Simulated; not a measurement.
Mg$_{15}$O$_{17}$ (cell charge +1, with a compensating background) (cell with a defect)

```cif
data_structure
_symmetry_space_group_name_H-M 'P 1'
_symmetry_Int_Tables_number 1
_cell_length_a 7.3674
_cell_length_b 7.3674
_cell_length_c 7.3674
_cell_angle_alpha 109.471
_cell_angle_beta 109.471
_cell_angle_gamma 109.471
_cell_volume 307.84
loop_
_atom_site_label
_atom_site_type_symbol
_atom_site_fract_x
_atom_site_fract_y
_atom_site_fract_z
_atom_site_occupancy
O1 O 0.75159 0.06143 0.31064 1
Mg1 Mg 0.99198 0.99428 0.00335 1
Mg2 Mg 0.75490 0.75324 0.50046 1
Mg3 Mg 0.25124 0.00100 0.75083 1
Mg4 Mg 0.99372 0.75543 0.24779 1
Mg5 Mg 0.48702 0.98711 0.50114 1
Mg6 Mg 0.25379 0.75320 0.99939 1
Mg7 Mg 0.75122 0.51238 0.76221 1
Mg8 Mg 0.01545 0.51572 0.50131 1
Mg9 Mg 0.50868 0.75537 0.76268 1
Mg10 Mg 0.74746 0.24702 0.99927 1
Mg11 Mg 0.25132 0.50155 0.25128 1
Mg12 Mg 0.51048 0.51292 0.00349 1
Mg13 Mg 0.01520 0.24857 0.76244 1
Mg14 Mg 0.24876 0.24698 0.50062 1
Mg15 Mg 0.48718 0.24863 0.23447 1
O2 O 0.49949 0.75178 0.25336 1
O3 O 0.75126 0.74172 0.99153 1
O4 O 0.50185 0.49531 0.49591 1
O5 O 0.99571 0.73931 0.74465 1
O6 O 0.75081 0.49767 0.25081 1
O7 O 0.25123 0.74695 0.49683 1
O8 O 0.00047 0.49531 0.99453 1
O9 O 0.50670 0.25025 0.74461 1
O10 O 0.75135 0.21950 0.46917 1
O11 O 0.24792 0.49764 0.74791 1
O12 O 0.48407 0.00095 0.98364 1
O13 O 0.00269 0.25504 0.25341 1
O14 O 0.25111 0.25482 0.00476 1
O15 O 0.75155 0.00129 0.74784 1
O16 O 0.01841 0.00093 0.51795 1
O17 O 0.25451 0.00131 0.25083 1
```

The SCF solution may not be the lowest one; the program warned that a starting moment wasn't kept; spin-polarised.

Method: DFT PBE, scalar-relativistic, plane waves, PAW.

In a PAW calculation such maps are meaningful between the atoms, not at the nuclei.

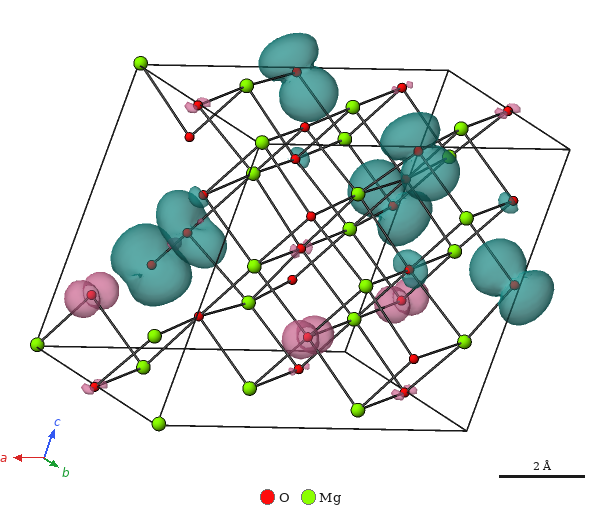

Figure 1. Isosurfaces of the spin density at +0.015 (teal) and −0.015 e/Å³ (pink), seen at an oblique angle. Sticks mark near contacts.

> Which atoms carry the moments, and with what signs?

The largest spin moments sit on O: +0.3 μB in one cell of 32 atoms, with smaller moments on other sites: O (up to +0.20 μB): with much of the spin spread outside that site. The cell of the calculation (32 atoms) carries 1.0 μB of net spin moment.

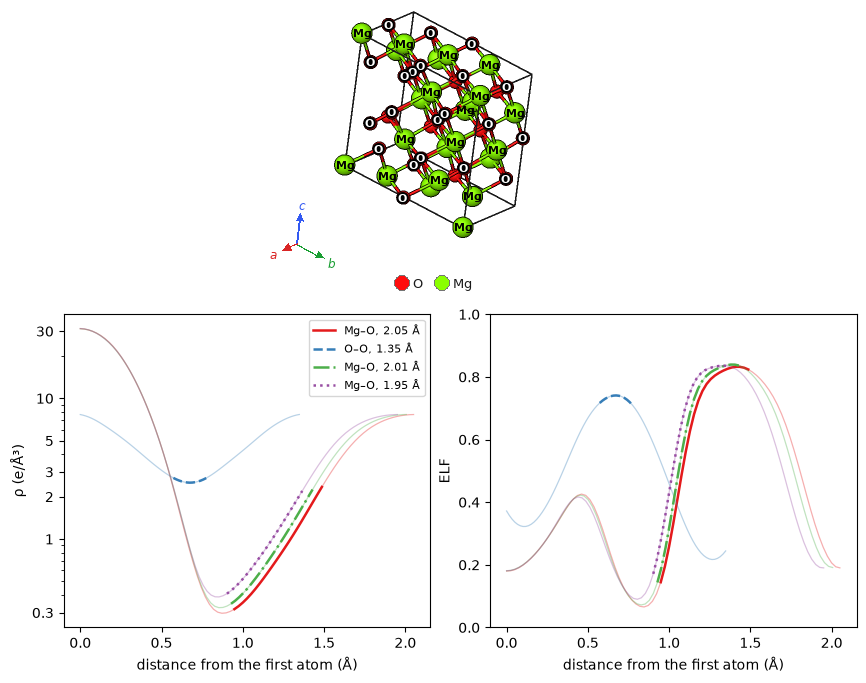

Figure 2. Valence charge density (pseudo) and electron localisation function along straight lines between neighbouring atoms. Thin, pale parts lie inside the atomic spheres. The structure is drawn too.

> Compare the contacts.

Mg–O (2.05 Å): the density is about 0.38 e/Å³ at the midpoint; the ELF peaks at about 0.85 in the valence shell of O, 0.6 Å from its nucleus, and is about 0.35 at the midpoint; an ionic contact with no shared pair.
O–O (1.35 Å): the density is about 2.5 e/Å³ at the midpoint; the ELF peaks at about 0.75 between the atoms.
Mg–O (2.01 Å): the density is about 0.41 e/Å³ at the midpoint; the ELF peaks at about 0.85 in the valence shell of O, 0.6 Å from its nucleus, and is about 0.35 at the midpoint (an ionic contact with no shared pair).
Mg–O (1.95 Å): ρ is about 0.48 e/Å³ halfway; the ELF peaks at about 0.85 in the valence shell of O, 0.6 Å from its nucleus, and is about 0.35 at the midpoint; a largely ionic contact.

Cost: the PBE relaxation behind this (32 atoms in its input) took 7.4 min of wall time on 4 threads of Arm Neoverse V2, with a peak memory of 1.2 GiB. The command was `dft run input.yaml --threads 4 --pin off --max-ram 10240MiB --backend cpu --events-out ev --progress --plain --runs-dir out`. The host was shared, and the program was a development build.
